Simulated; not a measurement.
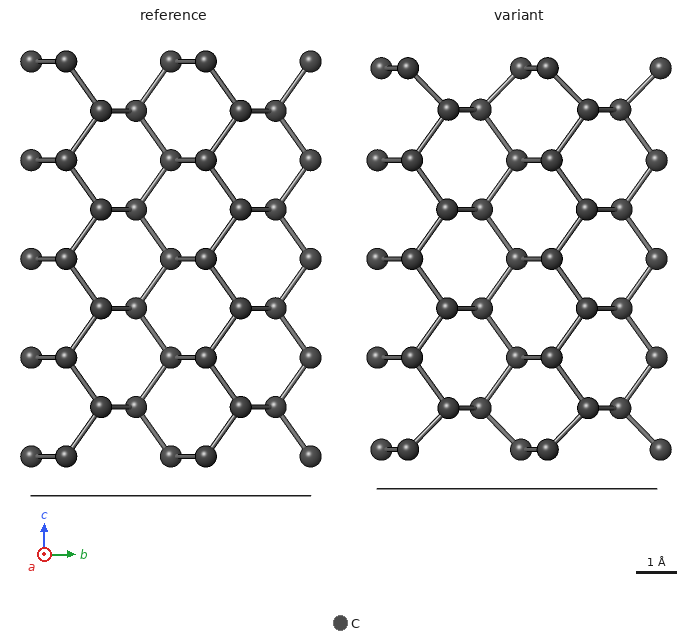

Left: a (1 1 0) slab of C as cut from the relaxed bulk. Right: the same structure after one change, at the same scale. The picture is a ball-and-stick view of the 3 × 2 repeat of the cell, outlined in the plane, without the vacuum, seen along the a axis.

Method: DFT PBEsol, scalar-relativistic, plane waves, PAW. Set-up: plane-wave cutoff 420 eV; occupations gaussian; no spin polarisation. The k-mesh is chosen for each cell (12×12×12, 11×8×1). Smearing widths differ between the runs.

The atoms of the slab are relaxed at the bulk's in-plane cell.

> And its effect?

The surface energy (mean of the two faces) falls from 7.17 to 5.61 J/m². The top spacing, between the C2 and C2 planes, goes from 1.26 to 1.06 Å (−16.0 %), the bottom one (C2 to C2) from 1.26 to 1.06 Å (−16.0 %). The cell doesn't change. The largest moves relative to the layer's centre, 0.20 Å, are those of C atoms. Among the bonded contacts that change: C–C 1.539 → 1.428 to 1.586 Å.

Wall time of the runs, where recorded: PBEsol single point (2 runs, 2 to 18 atoms), 0.74 to 8.1 s each on 1 to 2 threads; PBEsol relaxation (18 atoms), 49 s on 2 threads. They ran on AMD EPYC 9R45 (Zen 5) or Intel Xeon 6975P-C (Granite Rapids). This isn't a like-for-like benchmark. The hosts were shared, and the program was a development build.
